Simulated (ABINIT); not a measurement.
## Run report: In, workfunction calculation

- system: In (slab, 5 atoms in the cell)
- method: Kohn-Sham DFT of a periodic cell, PBE, JTH PAW PBE v2.0, no spin polarisation (ABINIT 10.8.3)

The structure derives from a Materials Project entry.

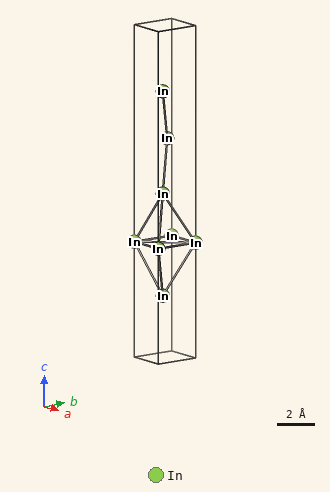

*The input geometry (ball-and-stick view of the cell of the calculation, with the vacuum cut short, seen slightly off an axis).*

## Summary

- outcome: converged
- electrons treated: 65
- free energy: −7896.2394 eV
- work function: 3.87 eV
- Fermi energy of the self-consistent step: 1.233 eV
- gap on the k-point mesh: none (metallic)
- largest force (length of the vector): 0.076 eV/Å
- hardware: 4 threads of Arm Neoverse V1, 24 GiB of memory available, shared host
- wall time: 2.6 min (CPU time 10 min)
- peak memory: 1 GiB

## The input
```
# Pseudopotentials
pp_dirpath "./"
pseudos "In.GGA_PBE-JTH.xml"

# Structure
acell 6.3103126348 6.3103126308 49.0038833414
rprim
     1.0000000000     0.0000000000     0.0000000000
    -0.5000000003     0.8660254036     0.0000000000
     0.0000000000     0.0000000000     1.0000000000
ntypat 1
znucl 49
natom 5
typat 1 1 1 1 1
xred
     0.6666666700     0.3333333300     0.2846993500
     0.0000000000     0.0000000000     0.3928403700
     0.6666666700     0.3333333300     0.5000000000
     0.3333333300     0.6666666700     0.6071596300
     0.6666666700     0.3333333300     0.7153006500
chkprim 0
chksymtnons 0
tolsym 1.0e-6

# Plane-wave basis
ecut 598.650497 eV
pawecutdg 44.0
pawxcdev 0

# k points
kptopt 1
ngkpt 9 9 1
nshiftk 1
shiftk 0.0 0.0 0.0

# Exchange and correlation
ixc 11

# Bands and occupations
nband 39
occopt 3
tsmear 0.05 eV

# SCF cycle
nstep 120
tolvrs 1.0e-9

# Output
iomode 3
prtwf 0
prteig 0
prtebands 0
enunit 1
prtden 1
prtvha 1
prtvclmb 1
prtpot 1
```

Launched with:
```bash
mpirun --bind-to none -np 4 abinit run.abi > log 2>&1
```

## The program's output
```
.Version 10.8.3 of ABINIT
 Symmetries : space group P-3 m 1 (#164); Bravais hP (primitive hexag.)
================================================================================
 Values of the parameters that define the memory need of the present run
     intxc =       0    ionmov =       0      iscf =      17    lmnmax =      18
     lnmax =       6     mgfft =     216  mpssoang =       3    mqgrid =   14633
     natom =       5  nloc_mem =       2    nspden =       1   nspinor =       1
    nsppol =       1      nsym =      12    n1xccc =       1    ntypat =       1
    occopt =       3   xclevel =       2
       mpw =        8383          nfft =      194400          nkpt =          12
Pmy_natom=         2
 PAW method is used; the additional fine FFT grid is defined by:
   mgfftf=       300    nfftf =    480000
================================================================================
================================================================================

--------------------------------------------------------------------------------
------------- Echo of variables that govern the present computation ------------
--------------------------------------------------------------------------------
 -outvars: echo values of preprocessed input variables --------
            acell      6.3103126348E+00  6.3103126308E+00  4.9003883341E+01 Bohr
              amu      1.14820000E+02
          chkprim           0
      chksymtnons           0
             ecut      2.20000000E+01 Hartree
           enunit           1
              ixc          11
         kptrlatt        9    0    0      0    9    0      0    0    1
          kptrlen      5.67928137E+01
            natom           5
            nband          39
            ngfft          30      30     216
          ngfftdg          40      40     300
             nkpt          12
            nstep         120
             nsym          12
           ntypat           1
           occopt           3
        pawecutdg      4.40000000E+01 Hartree
         pawxcdev           0
        prtebands           0
           prteig           0
           prtpot           1
         prtvclmb           1
           prtvha           1
            prtwf           0
            rprim      1.0000000000E+00  0.0000000000E+00  0.0000000000E+00
                      -5.0000000030E-01  8.6602540360E-01  0.0000000000E+00
                       0.0000000000E+00  0.0000000000E+00  1.0000000000E+00
          spgroup         164
           tolsym      1.00000000E-06
           tolvrs      1.00000000E-09
           tsmear      1.83746611E-03 Hartree
            typat      1  1  1  1  1
           useylm           1
           xangst      1.6696368356E+00  9.6396525637E-01  7.3827490362E+00
                       1.6696368157E-08 -9.6396525881E-09  1.0187033666E+01
                       1.6696368356E+00  9.6396525637E-01  1.2965869146E+01
                       1.6734082863E-08  1.9279305224E+00  1.5744704627E+01
                       1.6696368356E+00  9.6396525637E-01  1.8548989256E+01
            xcart      3.1551563490E+00  1.8216303294E+00  1.3951373735E+01
                       3.1551563113E-08 -1.8216303340E-08  1.9250703663E+01
                       3.1551563490E+00  1.8216303294E+00  2.4501941671E+01
                       3.1622833580E-08  3.6432606771E+00  2.9753179678E+01
                       3.1551563490E+00  1.8216303294E+00  3.5052509607E+01
             xred      6.6666667000E-01  3.3333333000E-01  2.8469935000E-01
                       3.3333333362E-09 -3.3333333084E-09  3.9284037000E-01
                       6.6666667000E-01  3.3333333000E-01  5.0000000000E-01
                       3.3333333667E-01  6.6666666333E-01  6.0715963000E-01
                       6.6666667000E-01  3.3333333000E-01  7.1530065000E-01
            znucl       49.00000

================================================================================

 chkinp: Checking input parameters for consistency.

================================================================================
== DATASET  1 ==================================================================

--- !DatasetInfo
iteration_state: {dtset: 1, }
dimensions: {natom: 5, nkpt: 12, mband: 39, nsppol: 1, nspinor: 1, nspden: 1, mpw: 8383, }
cutoff_energies: {ecut:  22.0, pawecutdg:  44.0, }
electrons: {nelect:   6.50000000E+01, charge:   0.00000000E+00, occopt:   3.00000000E+00, tsmear:   1.83746611E-03, }
meta: {optdriver: 0, ionmov: 0, optcell: 0, iscf: 17, paral_kgb: 0, }
...

 Exchange-correlation functional for the present dataset will be:
  GGA: Perdew-Burke-Ernzerhof functional - ixc=11
  J.P.Perdew, K.Burke, M.Ernzerhof, PRL 77, 3865 (1996)

 Real(R)+Recip(G) space primitive vectors, cartesian coordinates (Bohr,Bohr^-1):
 R(1)=  6.3103126  0.0000000  0.0000000  G(1)=  0.1584708  0.0914931  0.0000000
 R(2)= -3.1551563  5.4648910  0.0000000  G(2)=  0.0000000  0.1829863  0.0000000
 R(3)=  0.0000000  0.0000000 49.0038833  G(3)=  0.0000000  0.0000000  0.0204065
 Unit cell volume ucvol=  1.6899073E+03 bohr^3
 Angles (23,13,12)=  9.00000000E+01  9.00000000E+01  1.20000000E+02 degrees

 Coarse grid specifications (used for wave-functions):

 getcut: wavevector=  0.0000  0.0000  0.0000  ngfft=  30  30 216
         ecut(hartree)=     22.000   => boxcut(ratio)=   2.08760

 Fine grid specifications (used for densities):

 getcut: wavevector=  0.0000  0.0000  0.0000  ngfft=  40  40 300
         ecut(hartree)=     44.000   => boxcut(ratio)=   2.05021

--- Pseudopotential description ------------------------------------------------
- pspini: atom type   1  psp file is ./In.GGA_PBE-JTH.xml
 Pseudopotential format is: paw10
 basis_size (lnmax)=  6 (lmn_size= 18), orbitals=   0   0   1   1   2   2
 Spheres core radius: rc_sph= 2.50644782
 Shapefunction is BESSEL type: shapef(r,l)=aa(1,l)*jl(q(1,l)*r)+aa(2,l)*jl(q(2,l)*r)
 Radius for shape functions =  1.40569481
 Compensation charge density is not taken into account in XC energy/potential

   8.33535766E+03                                ecore*ucvol(ha*bohr**3)
--------------------------------------------------------------------------------

================================================================================

--- !BeginCycle
iteration_state: {dtset: 1, }
solver: {iscf: 17, nstep: 120, nline: 4, wfoptalg: 10, }
tolerances: {tolvrs: 1.00E-09, }
...

     iter   Etot(hartree)      deltaE(h)  residm     nres2
 ETOT  1  -289.79477806427    -2.898E+02 3.447E-01 6.501E+00
 ETOT  2  -290.18696758790    -3.922E-01 1.328E-02 4.108E+00
 ETOT  3  -290.18425553557     2.712E-03 1.590E-03 1.080E+00
 ETOT  4  -290.18263426939     1.621E-03 2.012E-03 2.574E-02
 ETOT  5  -290.18235202704     2.822E-04 1.130E-03 6.984E-03
 ETOT  6  -290.18214760925     2.044E-04 7.029E-04 3.671E-03
 ETOT  7  -290.18205055961     9.705E-05 5.653E-04 2.600E-03
 ETOT  8  -290.18192353889     1.270E-04 9.274E-04 1.690E-03
 ETOT  9  -290.18180285301     1.207E-04 2.170E-04 1.185E-03
 ETOT 10  -290.18170081571     1.020E-04 5.280E-04 8.750E-04
 ETOT 11  -290.18160515002     9.567E-05 1.441E-04 6.452E-04
 ETOT 12  -290.18157888642     2.626E-05 2.135E-04 5.913E-04
 ETOT 13  -290.18154130203     3.758E-05 6.504E-04 5.164E-04
 ETOT 14  -290.18150793867     3.336E-05 1.249E-03 4.431E-04
 ETOT 15  -290.18145738563     5.055E-05 7.430E-04 3.326E-04
 ETOT 16  -290.18139737599     6.001E-05 6.272E-04 1.494E-04
 ETOT 17  -290.18142372240    -2.635E-05 1.456E-04 1.004E-05
 ETOT 18  -290.18144459084    -2.087E-05 1.756E-04 4.711E-07
 ETOT 19  -290.18144490903    -3.182E-07 5.879E-05 3.948E-07
 ETOT 20  -290.18144465509     2.539E-07 3.839E-05 2.962E-07
 ETOT 21  -290.18144447560     1.795E-07 1.342E-05 6.755E-07
 ETOT 22  -290.18144484455    -3.690E-07 2.549E-05 2.584E-07
 ETOT 23  -290.18144491948    -7.493E-08 7.741E-06 2.036E-07
 ETOT 24  -290.18144510225    -1.828E-07 1.664E-05 1.484E-08
 ETOT 25  -290.18144508826     1.399E-08 5.052E-06 1.405E-08
 ETOT 26  -290.18144510116    -1.290E-08 1.074E-05 8.076E-09
 ETOT 27  -290.18144510893    -7.774E-09 3.306E-06 4.317E-09
 ETOT 28  -290.18144510640     2.530E-09 6.960E-06 4.179E-09
 ETOT 29  -290.18144509661     9.788E-09 2.163E-06 6.656E-09
 ETOT 30  -290.18144509674    -1.253E-10 4.513E-06 6.608E-09
 ETOT 31  -290.18144509792    -1.184E-09 1.403E-06 5.720E-09
 ETOT 32  -290.18144510373    -5.806E-09 2.928E-06 3.141E-09
 ETOT 33  -290.18144510493    -1.205E-09 9.053E-07 2.661E-09
 ETOT 34  -290.18144510890    -3.967E-09 1.899E-06 1.154E-09
 ETOT 35  -290.18144511019    -1.286E-09 5.833E-07 6.172E-10

 At SCF step   35       nres2   =  6.17E-10 < tolvrs=  1.00E-09 =>converged.

 Cartesian components of stress tensor (hartree/bohr^3)
  sigma(1 1)=  1.11739914E-05  sigma(3 2)=  0.00000000E+00
  sigma(2 2)=  1.11739964E-05  sigma(3 1)=  0.00000000E+00
  sigma(3 3)= -2.28297385E-05  sigma(2 1)= -5.73162784E-14

--- !ResultsGS
iteration_state: {dtset: 1, }
comment   : Summary of ground state results
lattice_vectors:
- [  6.3103126,   0.0000000,   0.0000000, ]
- [ -3.1551563,   5.4648910,   0.0000000, ]
- [  0.0000000,   0.0000000,  49.0038833, ]
lattice_lengths: [   6.31031,    6.31031,   49.00388, ]
lattice_angles: [ 90.000,  90.000, 120.000, ] # degrees, (23, 13, 12)
lattice_volume:   1.6899073E+03
convergence: {deltae: -1.286E-09, res2:  6.172E-10, residm:  5.833E-07, diffor: null, }
etotal    :  -2.90181445E+02
entropy   :   0.00000000E+00
fermie    :   4.53199253E-02
cartesian_stress_tensor: # hartree/bohr^3
- [  1.11739914E-05,  -5.73162784E-14,   0.00000000E+00, ]
- [ -5.73162784E-14,   1.11739964E-05,   0.00000000E+00, ]
- [  0.00000000E+00,   0.00000000E+00,  -2.28297385E-05, ]
pressure_GPa:   4.7245E-03
xred      :
- [  6.6667E-01,   3.3333E-01,   2.8470E-01, In]
- [  3.3333E-09,  -3.3333E-09,   3.9284E-01, In]
- [  6.6667E-01,   3.3333E-01,   5.0000E-01, In]
- [  3.3333E-01,   6.6667E-01,   6.0716E-01, In]
- [  6.6667E-01,   3.3333E-01,   7.1530E-01, In]
cartesian_forces: # hartree/bohr
- [ -5.46183063E-28,  -1.26135576E-27,  -1.48321330E-03, ]
- [ -5.46183063E-28,  -2.83805045E-27,  -6.53585206E-04, ]
- [ -3.27709838E-27,  -1.26135576E-27,  -0.00000000E+00, ]
- [  7.64656289E-27,   8.19881241E-27,   6.53585206E-04, ]
- [ -3.27709838E-27,  -2.83805045E-27,   1.48321330E-03, ]
force_length_stats: {min:   3.51146581E-27, max:   1.48321330E-03, mean:   8.54719403E-04, }
...

 Integrated electronic density in atomic spheres:
 ------------------------------------------------
 Atom  Sphere_radius  Integrated_density
    1        2.50645         11.07971615
    2        2.50645         11.10350297
    3        2.50645         11.11135882
    4        2.50645         11.10422995
    5        2.50645         11.07959023

================================================================================

 ----iterations are completed or convergence reached----

 Mean square residual over all n,k,spin=   13.621E-10; max=  58.331E-08
 reduced coordinates (array xred) for    5 atoms
       0.666666670000      0.333333330000      0.284699350000
       0.000000003333     -0.000000003333      0.392840370000
       0.666666670000      0.333333330000      0.500000000000
       0.333333336667      0.666666663333      0.607159630000
       0.666666670000      0.333333330000      0.715300650000
 rms dE/dt=  2.9003E-02; max dE/dt=  7.2683E-02; dE/dt below (all hartree)
    1      -0.000000000000      0.000000000000      0.072683211595
    2      -0.000000000000      0.000000000000      0.032028213183
    3       0.000000000000      0.000000000000      0.000000000000
    4      -0.000000000000     -0.000000000000     -0.032028213183
    5       0.000000000000      0.000000000000     -0.072683211595

 cartesian coordinates (angstrom) at end:
    1      1.66963683558724     0.96396525636868     7.38274903622369
    2      0.00000001669637    -0.00000000963965    10.18703366553966
    3      1.66963683558724     0.96396525636868    12.96586914621282
    4      0.00000001673408     1.92793052237700    15.74470462688598
    5      1.66963683558724     0.96396525636868    18.54898925620195

 cartesian forces (hartree/bohr) at end:
    1     -0.00000000000000    -0.00000000000000    -0.00148321330145
    2     -0.00000000000000    -0.00000000000000    -0.00065358520588
    3     -0.00000000000000    -0.00000000000000    -0.00000000000000
    4      0.00000000000000     0.00000000000000     0.00065358520588
    5     -0.00000000000000    -0.00000000000000     0.00148321330145
 frms,max,avg= 5.9184405E-04 1.4832133E-03   0.000E+00  0.000E+00  0.000E+00 h/b

 cartesian forces (eV/Angstrom) at end:
    1     -0.00000000000000    -0.00000000000000    -0.07626989452062
    2     -0.00000000000000    -0.00000000000000    -0.03360870258129
    3     -0.00000000000000    -0.00000000000000    -0.00000000000000
    4      0.00000000000000     0.00000000000000     0.03360870258129
    5     -0.00000000000000    -0.00000000000000     0.07626989452062
 frms,max,avg= 3.0433845E-02 7.6269895E-02   0.000E+00  0.000E+00  0.000E+00 e/A
 length scales=  6.310312634800  6.310312630800 49.003883341400 bohr
              =  3.339273637744  3.339273635627 25.931738292426 angstroms
 Fermi (or HOMO) energy (eV) =   1.23322   Average Vxc (eV)=  -6.05565
 Eigenvalues (   eV  ) for nkpt=  12  k points:
 kpt#   1, nband= 39, wtk=  0.01235, kpt=  0.0000  0.0000  0.0000 (reduced coord)
 -13.43706  -13.43055  -13.38301  -13.38296  -13.38296  -13.38272  -13.37465  -13.37465
 -13.34694  -13.31264  -13.31264  -13.29631  -13.29631  -13.27943  -13.27943  -13.20843
 -13.20843  -13.20793  -13.20793  -13.12770  -13.12770  -13.12050  -13.12050  -13.07105
 -13.07105   -7.94549   -7.42364   -6.54541   -5.41340   -4.05210   -1.39569    0.39824
   2.45570    4.15519    5.07818    5.23049    6.86582    7.30171    9.40596
 prteigrs : prtvol=0 or 1, do not print more k-points.

--- !EnergyTerms
iteration_state     : {dtset: 1, }
comment             : Components of total free energy in Hartree
kinetic             :  6.97533732511881E+01
hartree             :  7.84872916014210E+02
xc                  : -3.77267298061316E+01
Ewald energy        :  4.87709062698162E+02
psp_core            :  4.93243486263653E+00
local_psp           : -1.65526933961980E+03
PAW spherical_terms :  5.55475249601674E+01
internal            : -2.90180757639568E+02
'-kT*entropy'       : -7.04060497558623E-04
total_energy        : -2.90181461700066E+02
total_energy_eV     : -7.89623983574383E+03
...

--- !EnergyTermsDC
iteration_state     : {dtset: 1, }
comment             : '"Double-counting" decomposition of free energy'
band_energy         : -2.56907665905381E+01
Ewald energy        :  4.87709062698162E+02
psp_core            :  4.93243486263653E+00
xc_dc               : -7.99105997337692E+02
PAW spherical_terms :  4.19745253177428E+01
internal            : -2.90180741049689E+02
'-kT*entropy'       : -7.04060497558623E-04
total_energy_dc     : -2.90181445110187E+02
total_energy_dc_eV  : -7.89623938431023E+03
...

--- !EnergyTermsWithPAWCore
iteration_state     : {dtset: 1, }
comment             : 'Components of total free energy, including PAW core contributions'
Total energy        : -2.94085976642230E+04
Total energy DC     : -2.94085976476331E+04
Total energy (eV)   : -8.00248709993825E+05
Total energy DC (eV): -8.00248709542392E+05
...

 Cartesian components of stress tensor (hartree/bohr^3)
  sigma(1 1)=  1.11739914E-05  sigma(3 2)=  0.00000000E+00
  sigma(2 2)=  1.11739964E-05  sigma(3 1)=  0.00000000E+00
  sigma(3 3)= -2.28297385E-05  sigma(2 1)= -5.73162784E-14

-Cartesian components of stress tensor (GPa)         [Pressure=  4.7245E-03 GPa]
- sigma(1 1)=  3.28750178E-01  sigma(3 2)=  0.00000000E+00
- sigma(2 2)=  3.28750324E-01  sigma(3 1)=  0.00000000E+00
- sigma(3 3)= -6.71674096E-01  sigma(2 1)= -1.68630313E-09

== END DATASET(S) ==============================================================
================================================================================

 -outvars: echo values of variables after computation  --------
            acell      6.3103126348E+00  6.3103126308E+00  4.9003883341E+01 Bohr
           etotal     -2.9018144511E+02
            fcart     -5.4618306336E-28 -1.2613557557E-27 -1.4832133014E-03
                      -5.4618306336E-28 -2.8380504503E-27 -6.5358520588E-04
                      -3.2770983802E-27 -1.2613557556E-27 -0.0000000000E+00
                       7.6465628870E-27  8.1988124119E-27  6.5358520588E-04
                      -3.2770983802E-27 -2.8380504503E-27  1.4832133014E-03
            rprim      1.0000000000E+00  0.0000000000E+00  0.0000000000E+00
                      -5.0000000030E-01  8.6602540360E-01  0.0000000000E+00
                       0.0000000000E+00  0.0000000000E+00  1.0000000000E+00
           strten      1.1173991440E-05  1.1173996403E-05 -2.2829738482E-05
                       0.0000000000E+00  0.0000000000E+00 -5.7316278381E-14
           xangst      1.6696368356E+00  9.6396525637E-01  7.3827490362E+00
                       1.6696368157E-08 -9.6396525881E-09  1.0187033666E+01
                       1.6696368356E+00  9.6396525637E-01  1.2965869146E+01
                       1.6734082863E-08  1.9279305224E+00  1.5744704627E+01
                       1.6696368356E+00  9.6396525637E-01  1.8548989256E+01
             xred      6.6666667000E-01  3.3333333000E-01  2.8469935000E-01
                       3.3333333362E-09 -3.3333333084E-09  3.9284037000E-01
                       6.6666667000E-01  3.3333333000E-01  5.0000000000E-01
                       3.3333333667E-01  6.6666666333E-01  6.0715963000E-01
                       6.6666667000E-01  3.3333333000E-01  7.1530065000E-01
 Calculation completed.
```
